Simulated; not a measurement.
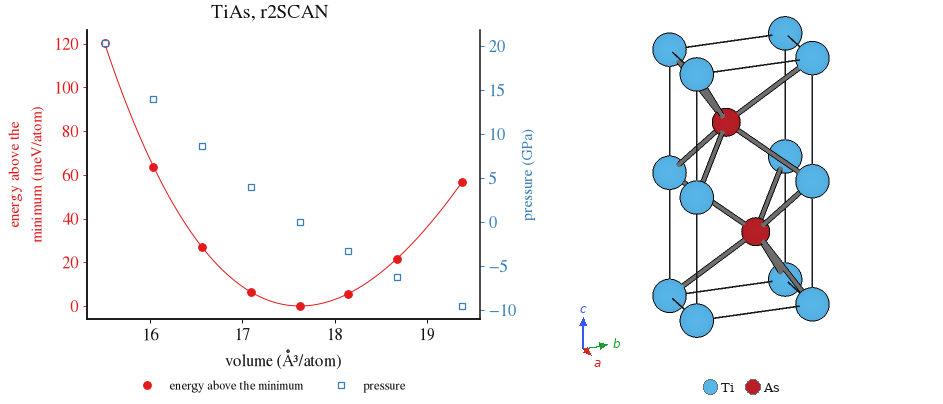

Energy above the minimum and pressure against volume for TiAs, space group P6_3/mmc (No. 194). The conventional cell is drawn beside the plot.

A third-order Birch–Murnaghan fit gives V0 = 17.62 Å³/atom, B0 = 122 GPa and B′ = 4.1. The energy above the minimum is 120.1 meV/atom at volume 15.505 Å³/atom and 56.7 meV/atom at 19.382 Å³/atom; the lowest computed point is at volume 17.620 Å³/atom (0.1 meV/atom), in a single well. The pressure falls from 20.28 GPa at volume 15.505 Å³/atom to −9.55 GPa at 19.382 Å³/atom, and changes sign near 17.62 Å³/atom. The solid is metallic at every point.

Calculation: third-order Birch-Murnaghan fit to density functional energies at scaled volumes of the given relaxed cell, shape and atoms relaxed at each volume (as far as symmetry leaves them free); energies count from the fitted minimum; plane waves with PAW datasets, Γ-centred k mesh. Level: r2SCAN, no spin polarisation.

- wave cutoff: 500 eV
- k mesh: 12×12×8
- occupations: Gaussian
- smearing width: 0.1 eV

Structure:
```
Ti As
1.0
     3.67058    0.00000    0.00000
    -1.83529    3.17881    0.00000
     0.00000    0.00000    6.04027
Ti As
2 2
Direct
  0.00000 0.00000 0.50000
  0.00000 0.00000 0.00000
  0.66667 0.33333 0.75000
  0.33333 0.66667 0.25000
```

Wall time of the runs with 4 atoms in the input, where recorded: r2SCAN fixed-volume relaxation (7 runs), 66 s to 4.5 min each; r2SCAN cell relaxation, 75 s. They ran on one thread of AMD EPYC (Zen 3) or Arm Neoverse V2. The times give a sense of scale, and aren't a controlled comparison. The hosts were shared, so the times are rough. The program was a development build.
